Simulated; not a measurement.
# SrAlGeH: 5 runs along one coordinate

System: SrAlGeH (P3m1, 4 atoms in the cell).
Method: Kohn-Sham DFT of a periodic cell, PBE, built-in PAW, no spin polarisation.

The 5 runs differ only in the geometry, by an even scaling of the cell at fixed fractional positions. The structure derives from a Materials Project entry.

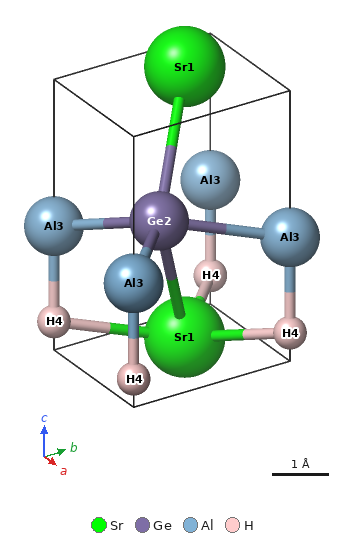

Figure 1. The structure of run 3 (ball-and-stick view of the cell of the calculation, seen slightly off an axis; atoms are numbered from 1 in the order of the input).

## Input of run 3
```yaml
crystal:
  lattice:
    - [4.2940415178, 0.0, 0.0]
    - [-2.1470207589, 3.7187490393, 0.0]
    - [0.0, 0.0, 5.0001647733]
  atoms:
    - { symbol: Sr, position: [0.3333333333, 0.6666666667, 0.004601] }
    - { symbol: Ge, position: [0.6666666667, 0.3333333333, 0.561296] }
    - { symbol: Al, position: [0.0, 0.0, 0.458049] }
    - { symbol: H, position: [0.0, 0.0, 0.105252] }
hamiltonian:
  xc: pbe
  pseudopotentials: { kind: paw }
kpoints:
  mp_grid: { grid: [7, 7, 6] }
scf:
  occupations: { method: fermi_dirac, width: 0.05 }
output:
  forces: true
  stress: true
  eigenvalues: true
```

Command:
```bash
dft run input.yaml --threads 2 --pin off --max-ram 5120MiB --backend cpu --events-out ev --progress --plain --runs-dir out
```

Run 2 differs from it as follows:
```diff
-    - [4.2940415178, 0.0, 0.0]
-    - [-2.1470207589, 3.7187490393, 0.0]
-    - [0.0, 0.0, 5.0001647733]
+    - [4.2657904268, 0.0, 0.0]
+    - [-2.1328952134, 3.6942828768, 0.0]
+    - [0.0, 0.0, 4.967268]
```

## Results, with one run withheld

```tsv
run	volume per atom (Å³)	free energy per atom, from the lowest run given (meV)	pressure (GPa)	gap on the mesh (eV)
1	18.396	13.68	4.05	0.73
2	19.570	?	?	?
3	19.961	0.00	−0.91	0.69
4	20.353	3.40	−1.86	0.68
5	20.744	9.01	−2.72	0.67
```

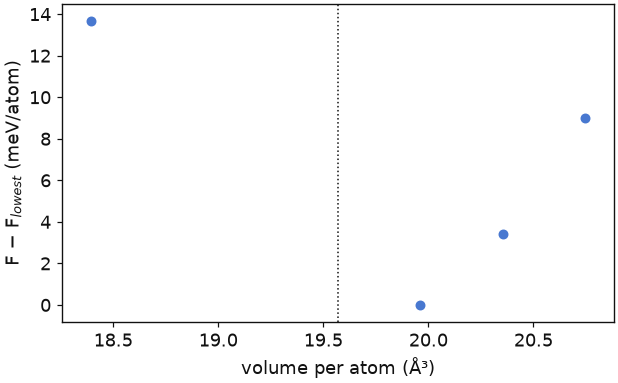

Figure 2. Free energy per atom of the runs given; the dotted line marks run 2.

Fit the runs given and predict run 2.

A quadratic polynomial in V^(−2/3) (the Birch–Murnaghan form), fitted to the 4 runs given, misses them by under 0.01 meV per atom. With x = V^(−2/3) − 0.13650 Å⁻², it reads F = −0.60218 − 759.43 x + 3.9999e+05 x² (meV per atom). At run 2 it gives −0.94 meV per atom, and the run itself gives −0.96. The slope of the fit gives a pressure −dF/dV of 0.15 GPa there, and the run prints 0.14 GPa. The fit has its minimum at 19.624 Å³ per atom, where V d²F/dV² gives 54.8 GPa. Cell shape and fractional positions are held, so this is the stiffness under even scaling; the relaxed bulk modulus wasn't computed. The gap on the mesh goes, without turning, from 0.73 eV in run 1 to 0.67 eV in run 5; run 2 has 0.70 eV. These are gaps of this functional on this mesh, which can miss the band edges; they aren't the measured gap.

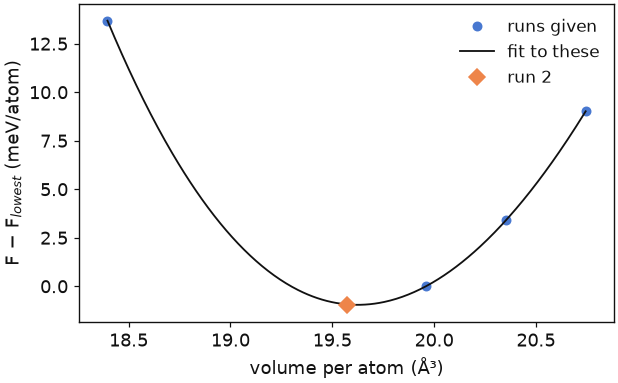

Figure 3. The fit and the withheld run.

## Output, shortened to warnings, some set-up lines, iterations and results (run 2)
```
Basis set: ecut = 420 eV, 1499 PW (Γ), exchange–correlation on 60×60×72 points (8 copies of the dense FFT grid, shifted against one another)
Symmetry: 6 space group operations
k-points: 40 of 294 (time reversal used)
Initial density: superposition of atomic densities (neutral atoms: chi_scale 0, normalization atom), corrected by the library's trained network
[...]
SCF iter   1: F=—  HF=-8394.603833 eV  |F-HF|=—  |Δ(HF+E_count)|=         —  Δρ=2.50e-3  dr2=5.64e-3  ethr=1.77e-3  ⟨swp⟩=7.3  Hψ=4436  notcnv=0
SCF iter   2: F=—  HF=-8394.603838 eV  |F-HF|=—  |Δ(HF+E_count)|=   4.70e-6  Δρ=1.55e-3  dr2=2.42e-3  ethr=2.01e-5  ⟨swp⟩=2.0  Hψ=1339  notcnv=0
SCF iter   3: F=—  HF=-8394.603809 eV  |F-HF|=—  |Δ(HF+E_count)|=   2.84e-5  Δρ=5.77e-4  dr2=3.63e-4  ethr=8.65e-6  ⟨swp⟩=2.0  Hψ=1240  notcnv=0
SCF iter   4: F=—  HF=-8394.603547 eV  |F-HF|=—  |Δ(HF+E_count)|=   2.62e-4  Δρ=1.97e-4  dr2=6.95e-5  ethr=1.29e-6  ⟨swp⟩=2.0  Hψ=1240  notcnv=0
SCF iter   5: F=—  HF=-8394.603465 eV  |F-HF|=—  |Δ(HF+E_count)|=   8.18e-5  Δρ=7.46e-5  dr2=8.95e-6  ethr=2.48e-7  ⟨swp⟩=2.0  Hψ=853  notcnv=0
SCF iter   6: F=—  HF=-8394.603466 eV  |F-HF|=—  |Δ(HF+E_count)|=   6.22e-7  Δρ=1.58e-5  dr2=2.66e-7  ethr=3.20e-8  ⟨swp⟩=3.0  Hψ=1243  notcnv=0
SCF iter   7: F=-8394.603466 eV  HF=-8394.603466 eV  |F-HF|=1.85e-8  |Δ(HF+E_count)|=   4.94e-8  Δρ=4.67e-6  dr2=2.45e-8  ethr=3.57e-10  ⟨swp⟩=6.7  Hψ=3721  notcnv=0
SCF 1 converged in 7 iterations: F = -8394.603466 eV  dr2 = 2.45e-8
SCF converged after 7 iterations
Free energy (F): -8394.603466 eV
Harris-Foulkes:  -8394.603466 eV  (|F-HF|=1.85e-8)
Internal energy: -8394.603452 eV  (E = F + TS)
E sigma→0 (E₀):  -8394.603459 eV
Entropy (-TS):   -0.000014 eV (-0.003 meV/atom)
Fermi energy:    7.789764 eV
--- Per-component energies (eV) ---
  E_band       = -238.080659
  E_kinetic    = 393.540094
  E_local      = -3311.681606  (includes V_loc(G=0)·N_el)
  E_nonlocal   = 631.870779
  E_hartree    = 1337.395116
  E_xc         = -298.138683
  E_vxc        = -268.006370  (∫ρ·V_xc dr)
  E_paw        = -5182.700038  (= ΣΔE_a)
  E_vpaw       = -358.598375  (= ΣTr[D̂ρ^β])
  E_aug_tail   = -0.000929  (compensation charges beyond the density's cutoff)
  E_ewald      = -1964.888184
  E_smearing   = -0.000014  (= −TS)
  E_closure    = 0.000000  (closes the sum)
  Σ components = -8394.603466   (vs F -8394.603466, Δ=0.00e0)
--- Forces (eV/Å), atoms counted from 1 ---
  atom   1  Sr     0.00000000    -0.00000000    -0.04535359
  atom   2  Ge    -0.00000000    -0.00000000     0.01923538
  atom   3  Al     0.00000000     0.00000000     0.00706198
  atom   4  H     -0.00000000    -0.00000000     0.01903682
  max |Σ_I F_I| component: 1.94e-5 eV/Å
--- Stress (GPa, compression-positive) ---
        0.168074       0.000000      -0.000000
        0.000000       0.168074      -0.000000
       -0.000000      -0.000000       0.097838
  P = ⅓ Tr σ = 0.1447 GPa (1.447 kbar)
```

Run times: 5 timed runs behind this (PBE single point; inputs of 4 atoms) took 1.6 to 1.7 s of wall time each (median 1.7 s), on 2 threads of Intel Xeon 6975P-C (Granite Rapids). The hosts were shared, so the times are rough. The program was a development build.
